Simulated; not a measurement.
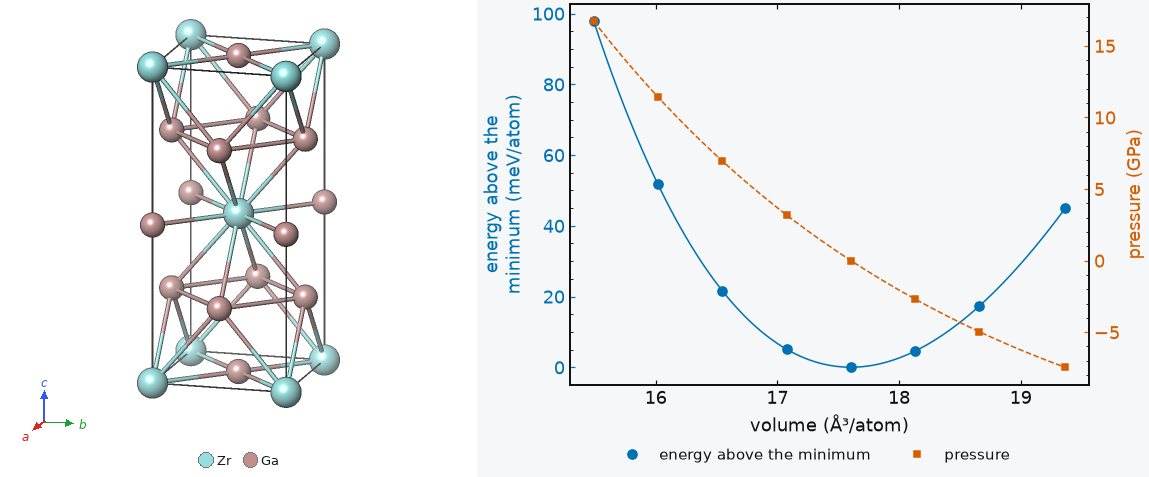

Computed with an electronic-structure code: third-order Birch-Murnaghan fit to density functional energies at scaled volumes of the given relaxed cell, shape and atoms relaxed at each volume (as far as symmetry leaves them free); energies count from the fitted minimum; plane waves with PAW datasets, Γ-centred k mesh. Level: PBE, no spin polarisation.

wave cutoff 420 eV; k mesh 14×14×14; occupations Gaussian; smearing width 0.1 eV.

Cell as given: a = 5.361 Å, b = 5.361 Å, c = 5.361 Å, α = 137.15°, β = 137.15°, γ = 62.21°; 4 atoms.

Energy above the minimum and pressure against volume for ZrGa₃, space group I4/mmm (No. 139). The conventional cell is drawn beside the plot.

A third-order Birch–Murnaghan fit gives V0 = 17.60 Å³/atom, B0 = 97.5 GPa and B′ = 4.6. The energy above the minimum is 97.8 meV/atom at volume 15.491 Å³/atom and 44.9 meV/atom at 19.364 Å³/atom; the lowest computed point is at volume 17.604 Å³/atom (0.0 meV/atom). The pressure falls from 16.71 GPa at volume 15.491 Å³/atom to −7.45 GPa at 19.364 Å³/atom, and changes sign near 17.60 Å³/atom. The solid is metallic at every point.

Wall time of the runs with 4 atoms in the input, where recorded: PBE fixed-volume relaxation (7 runs), 84 s to 1.8 min each; PBE cell relaxation, 2.9 min. They ran on one thread of Arm Neoverse V2. This isn't a like-for-like benchmark. The hosts were shared with other jobs. The program was a development build.
